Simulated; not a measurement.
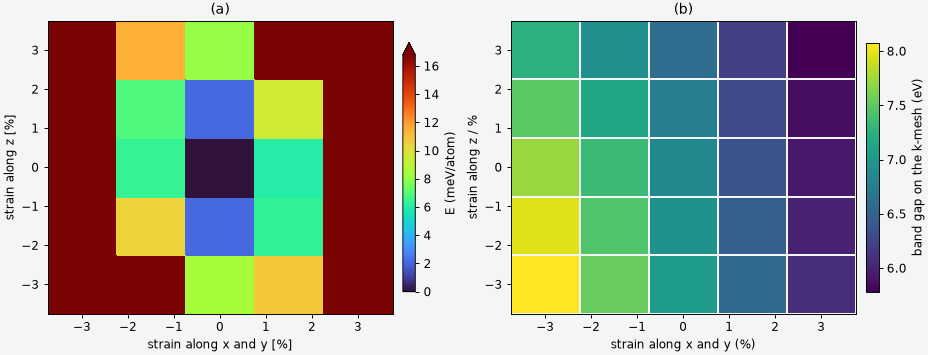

LiAlO2 (R-3m, No. 166; 4 atoms in the cell). The cell is strained homogeneously, by one strain along x and y and another along z, with fractional coordinates fixed (x along [1 0 0], z along [0 0 1] of the conventional cell). First axis: strain along x and y. Second axis: strain along z. Grid: 5 × 5 points. Points are written as (first, second). All energies are given in meV/atom relative to the lowest grid point. The calculation used DFT LDA, scalar-relativistic, plane waves, PAW. Settings: cutoff 420 eV, k-mesh 9×9×9, gaussian smearing 0.05 eV, no spin polarisation.

Panel (a) is the energy; panel (b) is the computed band gap on the k-mesh, in eV.

The picture shows one coloured cell a grid point, one colour for all values above the top of the scale.

How does the band gap on the k-mesh vary over the map, and what is it at the lowest grid point?

Answer. It runs from 5.78 eV at (3.0 %, 3.0 %) to 8.08 eV at (−3.0 %, −3.0 %). At the lowest grid point, (0.0 %, 0.0 %), it is 6.85 eV.
